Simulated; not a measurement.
**InAs: one change and its effect**

System: InAs (2 atoms in the cell).
Method of run 1: DFT, PBEsol, dispersion d3bj, plane waves, PAW, no spin polarisation.

The structure was made by swapping elements on the sites of another compound; it need not be a known phase. Text and figures count atoms from 1; the logs count them from 0 in places.

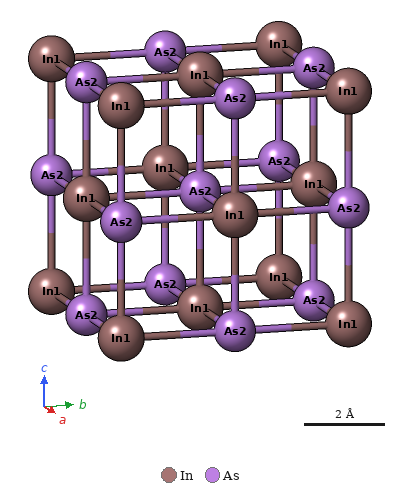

**Figure 1.** The structure as given in the input (ball-and-stick view of the cell 4 times as large as that of the calculation, set on its symmetry axes, seen slightly off an axis; atoms are numbered from 1 in the order of the input). Near neighbours in the crystal (not all of them lie inside the picture): In has 6 As at 2.98 Å; As has 6 In at 2.98 Å.

### Input file, run 1
```yaml
crystal:
  lattice:
    - [0.0, 2.9772726671, 2.9772726671]
    - [2.9772726671, 0.0, 2.9772726671]
    - [2.9772726671, 2.9772726671, 0.0]
  atoms:
    - { symbol: In, position: [0.0, 0.0, 0.0] }
    - { symbol: As, position: [0.5, 0.5, 0.5] }
basis:
  ecutwfc: 420
kpoints:
  mp_grid: { grid: [12, 12, 12] }
hamiltonian:
  xc: pbesol
  dispersion: d3bj
scf:
  occupations: { method: gaussian, width: 0.1 }
output:
  forces: true
  eigenvalues: true
  stress: true
```

Launched with:
```bash
dft run input.yaml --threads 1 --pin off --max-ram 1331MiB --backend cpu --events-out ev --progress --plain --runs-dir out
```

Hardware: 1 thread of an x86-64 CPU, shared host.

### Output, shortened to warnings, some set-up lines, iterations and results (run 1)
```
Basis set: ecut = 420 eV, 1037 PW (Γ), exchange–correlation on 60×60×60 points (8 copies of the dense FFT grid, shifted against one another)
Symmetry: 48 space group operations
k-points: 72 of 1728
Initial density: superposition of atomic densities (neutral atoms: chi_scale 0, normalization atom), corrected by the library's trained network
[...]
SCF iter   1: F=—  HF=-10338.999890 eV  |F-HF|=—  |Δ(HF+E_count)|=         —  Δρ=4.58e-3  dr2=1.93e-2  ethr=1.77e-3  ⟨swp⟩=5.7  Hψ=6024  notcnv=0
SCF iter   2: F=—  HF=-10338.994111 eV  |F-HF|=—  |Δ(HF+E_count)|=   5.78e-3  Δρ=2.64e-3  dr2=6.32e-3  ethr=6.90e-5  ⟨swp⟩=1.1  Hψ=1877  notcnv=0
SCF iter   3: F=—  HF=-10338.992406 eV  |F-HF|=—  |Δ(HF+E_count)|=   1.70e-3  Δρ=7.36e-4  dr2=3.42e-4  ethr=2.26e-5  ⟨swp⟩=3.0  Hψ=2312  notcnv=0
SCF iter   4: F=—  HF=-10338.992323 eV  |F-HF|=—  |Δ(HF+E_count)|=   8.29e-5  Δρ=3.81e-4  dr2=5.32e-5  ethr=1.22e-6  ⟨swp⟩=2.0  Hψ=2300  notcnv=0
SCF iter   5: F=—  HF=-10338.992341 eV  |F-HF|=—  |Δ(HF+E_count)|=   1.74e-5  Δρ=1.45e-4  dr2=1.20e-5  ethr=1.90e-7  ⟨swp⟩=2.6  Hψ=2505  notcnv=0
SCF iter   6: F=—  HF=-10338.992340 eV  |F-HF|=—  |Δ(HF+E_count)|=   7.03e-7  Δρ=9.43e-5  dr2=3.10e-6  ethr=4.27e-8  ⟨swp⟩=2.0  Hψ=2306  notcnv=0
SCF iter   7: F=—  HF=-10338.992339 eV  |F-HF|=—  |Δ(HF+E_count)|=   1.29e-6  Δρ=3.78e-5  dr2=6.20e-7  ethr=1.11e-8  ⟨swp⟩=3.0  Hψ=2599  notcnv=0
SCF iter   8: F=-10338.992339 eV  HF=-10338.992339 eV  |F-HF|=7.08e-9  |Δ(HF+E_count)|=   2.36e-7  Δρ=5.55e-6  dr2=1.17e-8  ethr=3.57e-10  ⟨swp⟩=3.0  Hψ=5090  notcnv=0
SCF 1 converged in 8 iterations: F = -10338.992339 eV  dr2 = 1.17e-8
SCF converged after 8 iterations
Free energy (F): -10338.992339 eV
Harris-Foulkes:  -10338.992339 eV  (|F-HF|=7.08e-9)
Internal energy: -10338.984308 eV  (E = F + TS)
E sigma→0 (E₀):  -10338.988323 eV
Entropy (-TS):   -0.008031 eV (-4.016 meV/atom)
Fermi energy:    8.159699 eV
--- Per-component energies (eV) ---
  E_band       = -298.377295
  E_kinetic    = 342.111403
  E_local      = -2940.257122  (includes V_loc(G=0)·N_el)
  E_nonlocal   = -300.371779
  E_hartree    = 1423.523113
  E_xc         = -290.368522
  E_vxc        = -176.700704  (∫ρ·V_xc dr)
  E_paw        = -5876.078145  (= ΣΔE_a)
  E_vpaw       = -70.202123  (= ΣTr[D̂ρ^β])
  E_aug_tail   = 0.000033  (compensation charges beyond the density's cutoff)
  E_ewald      = -2698.092000
  E_disp       = -0.653620  (pairwise vdW)
  E_core_change = 1.202331  (= ΣΔE_core)
  E_smearing   = -0.008031  (= −TS)
  E_closure    = -0.000000  (closes the sum)
  Σ components = -10338.992339   (vs F -10338.992339, Δ=0.00e0)
--- Forces (eV/Å), atoms counted from 1 ---
  atom   1  In    -0.00000000    -0.00000000    -0.00000000
  atom   2  As     0.00000000     0.00000000    -0.00000000
  max |Σ_I F_I| component: 2.56e-30 eV/Å
--- Stress (GPa, compression-positive) ---
       -9.631400      -0.000000      -0.000000
        0.000000      -9.631400      -0.000000
       -0.000000       0.000000      -9.631400
  P = ⅓ Tr σ = -9.6314 GPa (-96.314 kbar)
```

Run 2 used a changed input.

### The two runs side by side

| quantity | run 1 | run 2 |
| --- | --- | --- |
| outcome | converged | converged |
| free energy per atom (eV) | −5169.4962 | −5169.1694 |
| energy per atom, smearing taken to zero (eV) | −5169.4942 | −5169.1674 |
| gap on the mesh (eV) | 0.00 | 0.00 |
| pressure (GPa) | −9.63 | −7.61 |
| largest force (eV/Å) | 0.000 | 0.000 |
| SCF iterations | 8 | 8 |
| irreducible k-points | 72 | 72 |
| plane waves at Γ | 1037 | 1037 |
| wall time (shared host) | 7.9 s | 8.2 s |

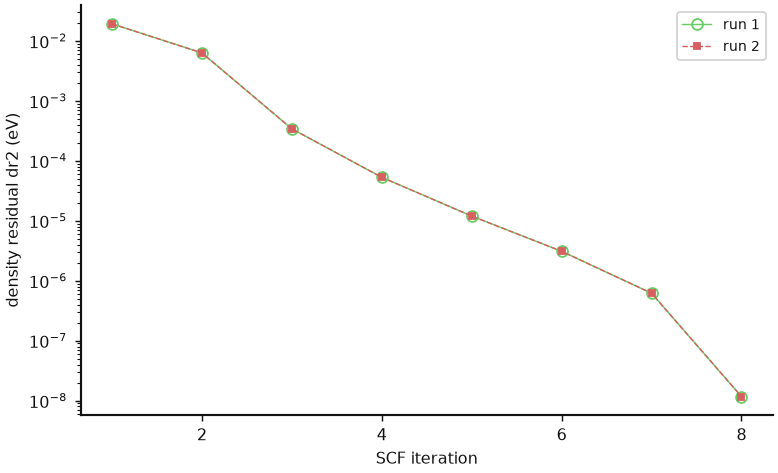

**Figure 2.** Convergence of the two runs: density residual dr2 against the SCF iteration. Run 1 takes 8 iterations in all, and run 2 takes 8.

Which change of the input explains these differences?

The change (lines with − go, lines with + come):
```diff
-  dispersion: d3bj
```

The total energies belong to different models, so their difference says nothing on which is more stable or more accurate. The pressure goes from −9.63 to −7.61 GPa. The dispersion correction adds attraction between all atoms, which pulls the cell inwards and lowers the pressure. The number of SCF iterations is the same.

### Output, shortened to warnings, some set-up lines, iterations and results (run 2)
```
Basis set: ecut = 420 eV, 1037 PW (Γ), exchange–correlation on 60×60×60 points (8 copies of the dense FFT grid, shifted against one another)
Symmetry: 48 space group operations
k-points: 72 of 1728
Initial density: superposition of atomic densities (neutral atoms: chi_scale 0, normalization atom), corrected by the library's trained network
[...]
SCF iter   1: F=—  HF=-10338.346270 eV  |F-HF|=—  |Δ(HF+E_count)|=         —  Δρ=4.58e-3  dr2=1.93e-2  ethr=1.77e-3  ⟨swp⟩=5.7  Hψ=6024  notcnv=0
SCF iter   2: F=—  HF=-10338.340491 eV  |F-HF|=—  |Δ(HF+E_count)|=   5.78e-3  Δρ=2.64e-3  dr2=6.32e-3  ethr=6.90e-5  ⟨swp⟩=1.1  Hψ=1877  notcnv=0
SCF iter   3: F=—  HF=-10338.338787 eV  |F-HF|=—  |Δ(HF+E_count)|=   1.70e-3  Δρ=7.36e-4  dr2=3.42e-4  ethr=2.26e-5  ⟨swp⟩=3.0  Hψ=2312  notcnv=0
SCF iter   4: F=—  HF=-10338.338704 eV  |F-HF|=—  |Δ(HF+E_count)|=   8.29e-5  Δρ=3.81e-4  dr2=5.32e-5  ethr=1.22e-6  ⟨swp⟩=2.0  Hψ=2300  notcnv=0
SCF iter   5: F=—  HF=-10338.338721 eV  |F-HF|=—  |Δ(HF+E_count)|=   1.74e-5  Δρ=1.45e-4  dr2=1.20e-5  ethr=1.90e-7  ⟨swp⟩=2.6  Hψ=2505  notcnv=0
SCF iter   6: F=—  HF=-10338.338720 eV  |F-HF|=—  |Δ(HF+E_count)|=   7.03e-7  Δρ=9.43e-5  dr2=3.10e-6  ethr=4.27e-8  ⟨swp⟩=2.0  Hψ=2306  notcnv=0
SCF iter   7: F=—  HF=-10338.338719 eV  |F-HF|=—  |Δ(HF+E_count)|=   1.29e-6  Δρ=3.78e-5  dr2=6.20e-7  ethr=1.11e-8  ⟨swp⟩=3.0  Hψ=2599  notcnv=0
SCF iter   8: F=-10338.338719 eV  HF=-10338.338719 eV  |F-HF|=7.09e-9  |Δ(HF+E_count)|=   2.36e-7  Δρ=5.55e-6  dr2=1.17e-8  ethr=3.57e-10  ⟨swp⟩=3.0  Hψ=5090  notcnv=0
SCF 1 converged in 8 iterations: F = -10338.338719 eV  dr2 = 1.17e-8
SCF converged after 8 iterations
Free energy (F): -10338.338719 eV
Harris-Foulkes:  -10338.338719 eV  (|F-HF|=7.09e-9)
Internal energy: -10338.330688 eV  (E = F + TS)
E sigma→0 (E₀):  -10338.334703 eV
Entropy (-TS):   -0.008031 eV (-4.016 meV/atom)
Fermi energy:    8.159699 eV
--- Per-component energies (eV) ---
  E_band       = -298.377295
  E_kinetic    = 342.111403
  E_local      = -2940.257122  (includes V_loc(G=0)·N_el)
  E_nonlocal   = -300.371779
  E_hartree    = 1423.523113
  E_xc         = -290.368522
  E_vxc        = -176.700704  (∫ρ·V_xc dr)
  E_paw        = -5876.078145  (= ΣΔE_a)
  E_vpaw       = -70.202123  (= ΣTr[D̂ρ^β])
  E_aug_tail   = 0.000033  (compensation charges beyond the density's cutoff)
  E_ewald      = -2698.092000
  E_core_change = 1.202331  (= ΣΔE_core)
  E_smearing   = -0.008031  (= −TS)
  E_closure    = -0.000000  (closes the sum)
  Σ components = -10338.338719   (vs F -10338.338719, Δ=0.00e0)
--- Forces (eV/Å), atoms counted from 1 ---
  atom   1  In    -0.00000000     0.00000000    -0.00000000
  atom   2  As     0.00000000    -0.00000000     0.00000000
  max |Σ_I F_I| component: 3.94e-31 eV/Å
--- Stress (GPa, compression-positive) ---
       -7.606521       0.000000      -0.000000
       -0.000000      -7.606521      -0.000000
        0.000000       0.000000      -7.606521
  P = ⅓ Tr σ = -7.6065 GPa (-76.065 kbar)
```

For run 1: The cell is under a tension of 9.6 GPa at this level, so it is not at its volume of zero pressure. For run 2: The cell is under a tension of 7.6 GPa at this level, so it is not at its volume of zero pressure.
